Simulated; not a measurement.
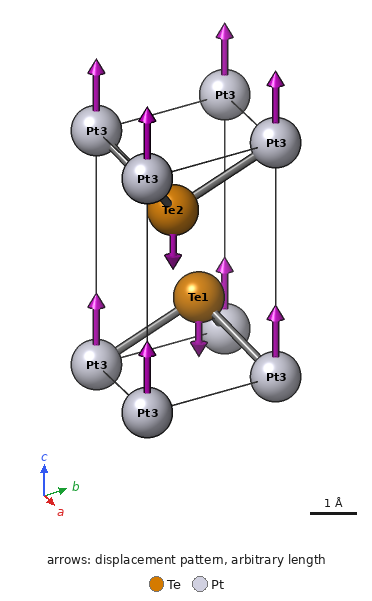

Phonons of a crystal of Te$_{2}$Pt, space group P-3m1 (No. 164), at the zone centre. The optical levels lie at 101 (×2), 142, 155, 161 (×2) cm⁻¹. One mode is drawn. Displacements are drawn as purple arrows; their common scale and sign are arbitrary. Style: ball-and-stick. Shown: the cell of the calculation, slightly off an axis.

Method: DFT PBE, scalar-relativistic, plane waves, PAW. Settings: plane-wave cutoff 420 eV; k-point mesh 12 × 12 × 10; occupations fermi dirac; smearing width 0.15 eV; no spin polarisation.

The frequencies depend somewhat on the k-mesh and the smearing.

To which level does it belong?

The level at 155 cm⁻¹. This is the A₂u mode, optical level 3 of 4, counted from below, infrared-active by symmetry. The Pt sublattice moves against the Te sublattice, along c; the kinetic energy is shared as Pt 57 %, Te 43 %. In this calculation the crystal has no gap, so free carriers would screen its infrared response.

Limits of the set-up: without a dispersion correction the spacing of layers or molecules that only dispersion holds together is unreliable.

Run time: the PBE phonon run behind this took 14 min of wall time on one thread of Intel Xeon 6975P-C (Granite Rapids), with a peak memory of 1.9 GiB. Command: `dft run input.yaml --threads 1 --pin off --max-ram 2560MiB --backend cpu --events-out ev --progress --plain --runs-dir out`. The host was shared with other jobs. The program was a development build.
